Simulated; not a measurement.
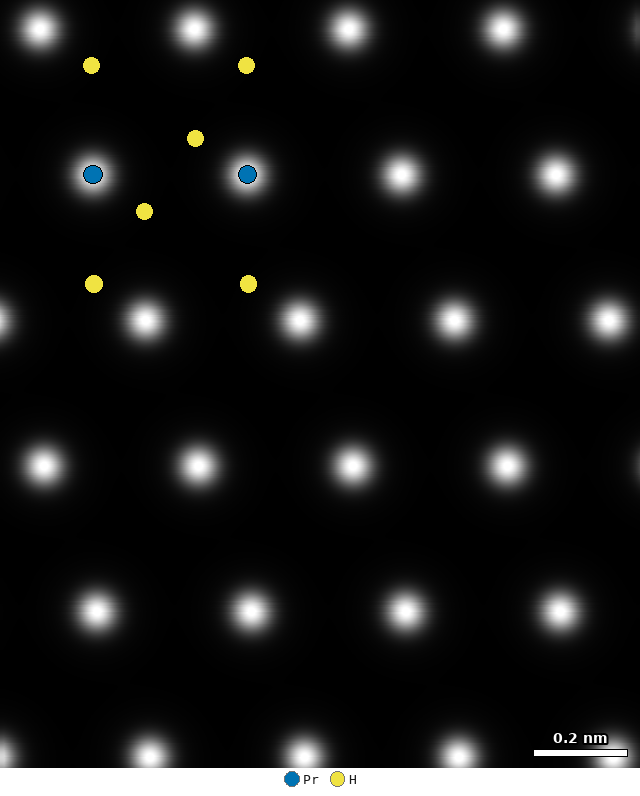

HAADF-like image of PrH2 (Fm-3m, No. 225) along [110]. Simulation: incoherent imaging, intensity Z^1.7 per atom, probe width 0.67 Å, thin sample. The probe carries 25 % of its weight in a tail 2.5 times as wide. A slight drift was added. Structure used: the input geometry of an electronic-structure calculation (not necessarily at equilibrium).

Coloured dots in one corner mark the columns of the model.

> What can be read from this image?

The columns repeat on a centred rectangular net of 3.90 × 5.52 Å (plane group c2mm). The brightest columns hold 1 Pr per repeat. The H columns make no clear peak of their own: they are too faint or too near a brighter column. The shortest distance between visible columns is 3.38 Å in projection (between Pr columns). Along the beam the structure repeats every 3.90 Å (by the cell; the image doesn't show it).

The run behind this (6 atoms in its input) needed 8 s of wall time on 2 threads (processor not recorded). The program was a development build.
